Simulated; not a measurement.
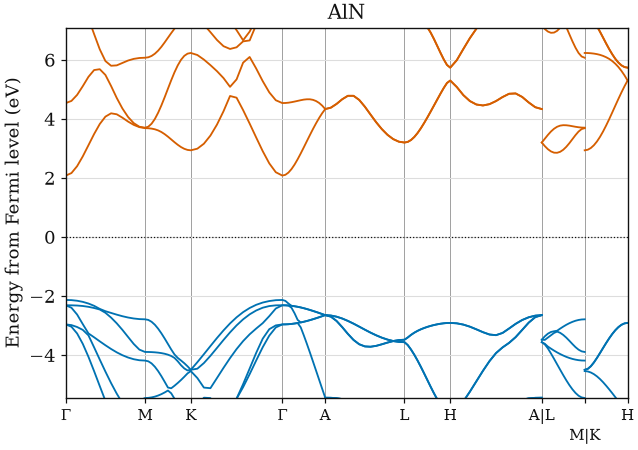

Band structure. Energies are counted from the Fermi level.

System: wurtzite AlN, space group P6_3mc, 4 atoms in the cell.

Space group P6_3mc (No. 186). a = 3.113 Å, b = 3.113 Å, c = 4.981 Å, α = 90.00°, β = 90.00°, γ = 120.00°
| atom | site | symmetry | x | y | z |
| --- | --- | --- | --- | --- | --- |
| Al | 2b | 3m. | 0.6667 | 0.3333 | 0.5000 |
| N | 2b | 3m. | 0.6667 | 0.3333 | 0.8800 |

Method: PBE, built-in PAW, no spin polarisation, no spin-orbit coupling, 10×10×6 k mesh, 420 eV cutoff, Fermi-Dirac smearing of 0.05 eV.

What does the band structure say about the gap?

The material is gapped. The gap along this path is 4.21 eV and direct: both edges lie at Γ.

What are the direct gaps at M, K and A?

The direct gaps are 6.47 eV at M, 7.43 eV at K and 6.98 eV at A.

LDA, GGA and most meta-GGA functionals understate gaps. The cell is at 4 GPa in this functional.

Cost: the PBE band structure behind this (4 atoms in its input) took 3.4 s (wall time) on 2 threads of Arm Neoverse V2, with a peak memory of 0.32 GiB. The host was shared, so the time is rough. The program was a development build.
